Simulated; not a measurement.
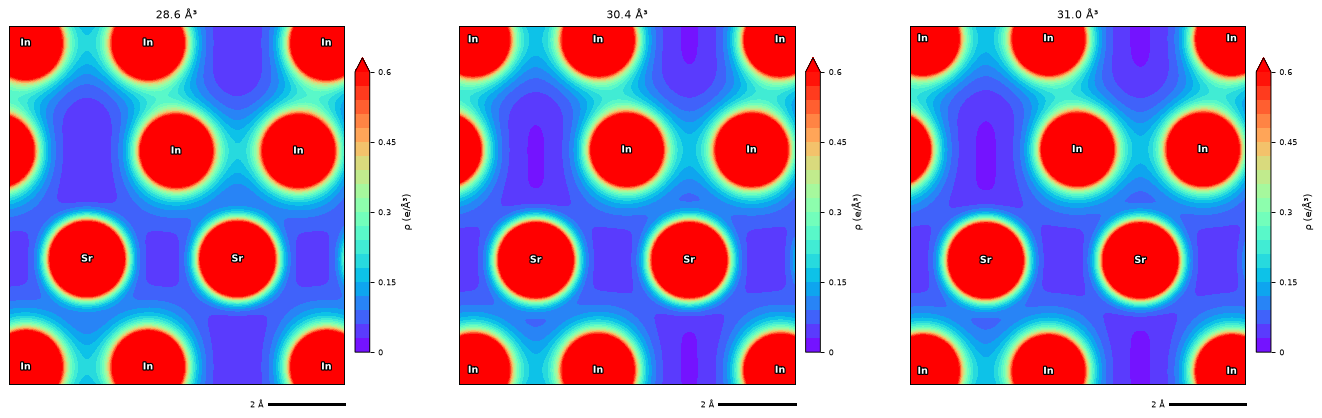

SrIn₂. The valence electron density of cells scaled evenly to different volumes (given per atom above each panel), on the (110) plane of each (indices in the axes of the cell below), at one length scale and on one colour scale.

A structure from a database of computed crystals, not necessarily the ambient phase.

Theory: Kohn-Sham DFT of a periodic cell, PBE, built-in PAW.

The density is the valence pseudo-density of a PAW calculation; it isn't the true density close to the nuclei.

The largest cell:

```cif
data_structure
_symmetry_space_group_name_H-M 'P 1'
_symmetry_Int_Tables_number 1
_cell_length_a 5.1108
_cell_length_b 5.1108
_cell_length_c 8.2221
_cell_angle_alpha 90.000
_cell_angle_beta 90.000
_cell_angle_gamma 120.000
_cell_volume 185.99
loop_
_atom_site_label
_atom_site_type_symbol
_atom_site_fract_x
_atom_site_fract_y
_atom_site_fract_z
_atom_site_occupancy
In1 In 0.66667 0.33333 0.04651 1
In2 In 0.33333 0.66667 0.54651 1
In3 In 0.66667 0.33333 0.45349 1
In4 In 0.33333 0.66667 0.95349 1
Sr1 Sr 0.00000 0.00000 0.25000 1
Sr2 Sr 0.00000 0.00000 0.75000 1
```

| volume (Å³/atom) | In–In contact in the plane (Å) | ρ at its midpoint (e/Å³) | pressure (GPa) | 
| --- | --- | --- | --- |
| 28.61 | 2.968 | 0.245 | 2.7 | 
| 29.81 | 3.009 | ? | ? | 
| 30.40 | 3.029 | 0.225 | 0.2 | 
| 31.00 | 3.048 | 0.219 | −0.5 | 

### What values belong in the row with question marks?

Over the known rows ln ρ falls by 1.40 per Å of In–In distance (a least-squares line), which gives 0.231 e/Å³ at 3.009 Å; the calculation gives 0.231 e/Å³. For the pressure, a straight line in volume between the neighbouring rows gives 1.0 GPa; the calculation gives 0.9.

Time and hardware: 4 timed runs behind this (PBE single point; inputs of 6 atoms) needed 6 to 6.6 s of wall time each, on 2 threads of Arm Neoverse V1. Launch command: `dft run input.yaml --threads 2 --pin off --max-ram 5120MiB --backend cpu --events-out ev --progress --plain --runs-dir out`. The hosts were shared, so the times are rough. The program was a development build.
